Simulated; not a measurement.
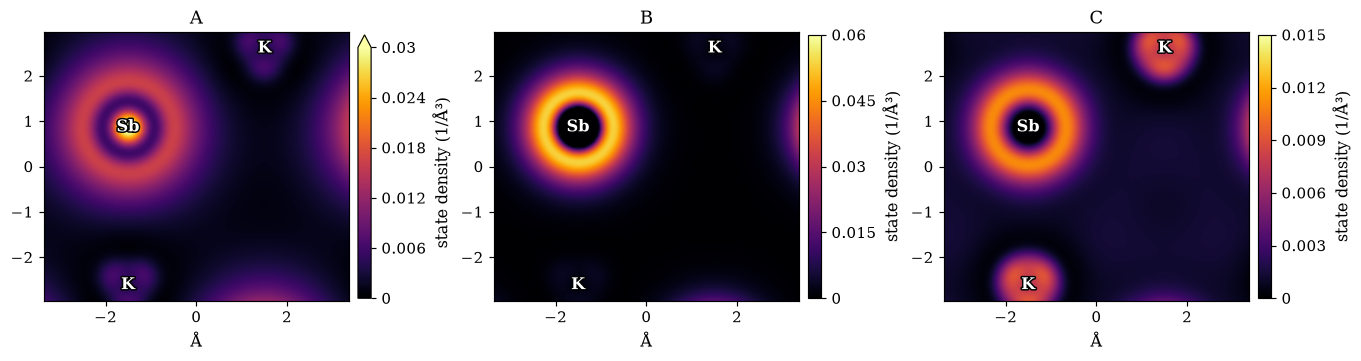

K$_{3}$Sb: densities of the states in three energy windows, on the (001) plane of the conventional cell.

Space group P6_3/mmc. Spin-orbit coupling, left out here, splits and shifts the levels of such heavy elements, by tenths of an eV up to several eV.

Computed with an electronic-structure code, DFT PBE, scalar-relativistic, plane waves, PAW.

In a PAW calculation such maps are meaningful between the atoms, not at the nuclei.

Question: The windows, about the valence-band maximum, are −7.22 to −6.96 eV, −1.1 to 0.0 eV and +0.5 to +1.1 eV. Which panel shows which?

Answer: Panel A: −1.1 to 0.0 eV, the whole upper valence band, mainly Sb 5p (80 %) and K 4s (20 %).
Panel B: −7.22 to −6.96 eV, a separate group of bands, mainly Sb 5s (85 %) and K 4s (10 %).
Panel C: +0.5 to +1.1 eV, the bottom of the conduction band, mainly K 4s (60 %), Sb 5p (25 %) and Sb 5s (20 %).
The characters are Löwdin shares on a minimal set of atomic orbitals.

Of two timed runs behind this (inputs of 8 atoms), the shorter took 20 s of wall time and the longer 42 s, on 2 threads of Arm Neoverse V1. The hosts were shared, so the times are rough. The program was a development build.
